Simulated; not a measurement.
## A point defect in HfSiO4: an electron-density study

Supercell: a = 6.57 Å, b = 6.57 Å, c = 11.93 Å, α = 90.00°, β = 90.00°, γ = 90.00°.

Computed with DFT PBE, scalar-relativistic, plane waves, PAW.

Core electrons are frozen (PAW), so the maps are meaningful between the atoms, not at the nuclei.

### 1. The defect

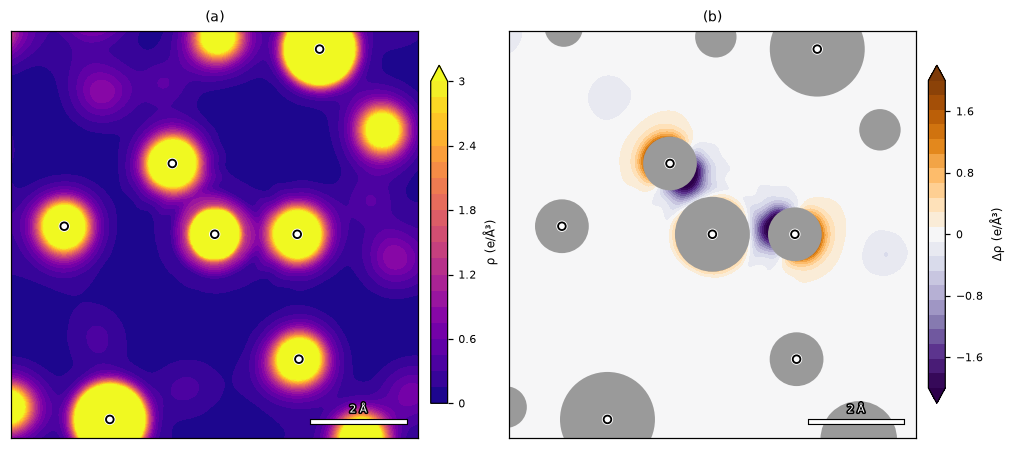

A point defect in HfSiO4, in a 48-site supercell (relaxed): (a) valence pseudo-density and (b) its difference from the perfect crystal, on a plane through the defect site (centre) and two of its neighbours; periodic copies of the defect may show near the edges. Circles mark nuclei; grey discs cover the cores in (b).

Host space group I4_1/amd; k mesh 2×2×1, Gaussian smearing of 0.05 eV; spin-polarised. Periodic copies of the defect are only 6.6 Å apart, so its states may overlap. The defect started at one place with small seeded moments; other sites and spin states weren't tried.

Question: Which defect is it: an oxygen vacancy, a hafnium vacancy or Zn on a silicon site?

Answer: Zn on a silicon site: the site holds an atom whose density differs from that of its host twins. Counted by group (filled d shells left out), the cell holds 2 valence electrons fewer than the perfect one, and no moment.

### 2. States near the Fermi level

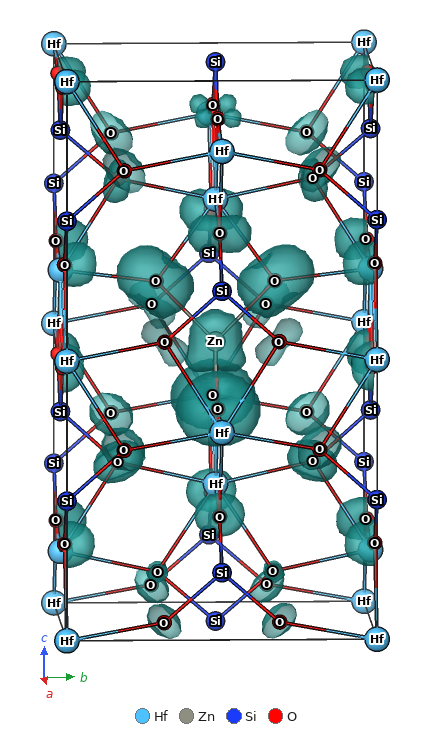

Zn on a silicon site in HfSiO4 (48-site supercell, relaxed). Density of the Kohn–Sham states between −0.25 and +0.25 eV from the Fermi level, scaled to one electron: teal surface at 0.01 1/Å³, in the supercell (defect at the centre) seen at an oblique angle.

Question: Is this a localised defect state, and where does it sit?

Answer: The summed density of these states is partly localised: about 40 % of it stands above the even share that like atoms far from the site hold, and about 45 % lies on the five atoms within 1.9 Å of the site, out of 48. The largest shares are on four O atoms 1.8 Å from the site (40 % together) and the Zn atom at the site (under 10 %).
Shares are sums over atomic cells sized by the Bader volumes.
Semilocal functionals tend to spread such a state over equivalent atoms; it may sit on fewer of them in truth.
Semilocal functionals spread out holes in oxides and halides, where they can trap themselves on one or two anions.
The cell has no gap at its Fermi level, and in so small a cell a shallow state also piles up near the site, so this doesn't show a bound level.
Projected on a minimal set of atomic orbitals, a measure other than the cells, its character is O 2p (95 %).
The window holds 4.0 one-electron states a cell.
The perfect supercell's gap on this k mesh is 5.5 eV (semilocal functionals narrow gaps, and a coarse mesh can miss the band edges).

### 3. Changing the charge

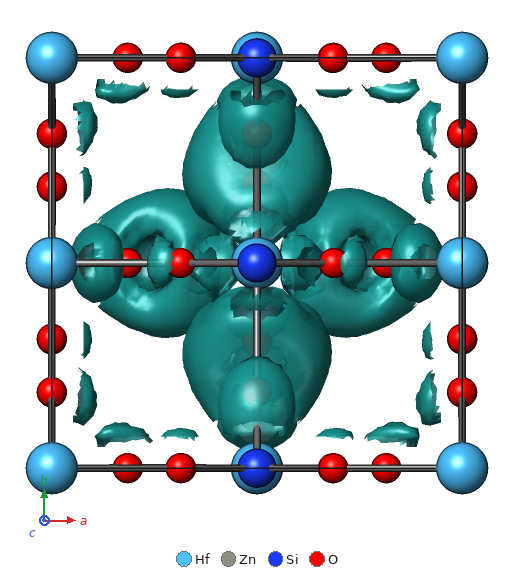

Zn on a silicon site in HfSiO4 (48-site supercell, charge −1 at the neutral defect's positions). Change of density from the neutral defect, for each electron added, positive where density is gained: teal surfaces at +0.006 and pink ones at −0.006 1/Å³, in the supercell (defect at the centre) seen along the c axis (the regions close to the nuclei are left out). Cores are masked to 1.0 Å (Hf), 0.8 Å (Zn), 0.8 Å (Si) and 0.6 Å (O).

Host space group I4_1/amd; k mesh 2×2×1, Gaussian smearing of 0.05 eV; spin-polarised; the charge is compensated by a uniform background, with no correction for the cell's size. Periodic copies of the defect are only 6.6 Å apart, so its states may overlap. The defect started at one place with small seeded moments; other sites and spin states weren't tried.

Question: Where does the charge come from or go?

Answer: The map is the change of the whole density, so it holds the host's screening as well as the carrier: about 35 % of it stands above the even share that like atoms far from the site hold, and about 35 % lies on the five atoms within 1.9 Å of the site, out of 48. The largest shares are on four O atoms 1.8 Å from the site (30 % together) and the Zn atom at the site (under 10 %).
- Shares are sums over atomic cells sized by the Bader volumes.
- The moment goes from 0.0 to 1.0 μB.
- The moment changes by about one μB, so the electron added is of one spin; this alone doesn't say whether it belongs to the defect or to a host band.
- The neutral cell has no gap at its Fermi level: its highest electrons sit in a partly filled band, so moments needn't be whole; PBE's narrow gaps, its spreading of carriers and the small cell can add to this.

Run times: 4.6 min (neutral defect), 15 s (perfect supercell), 6.5 min (state densities) and 4.5 min (charged defect), on 4 threads of Arm Neoverse N1 (shared host).
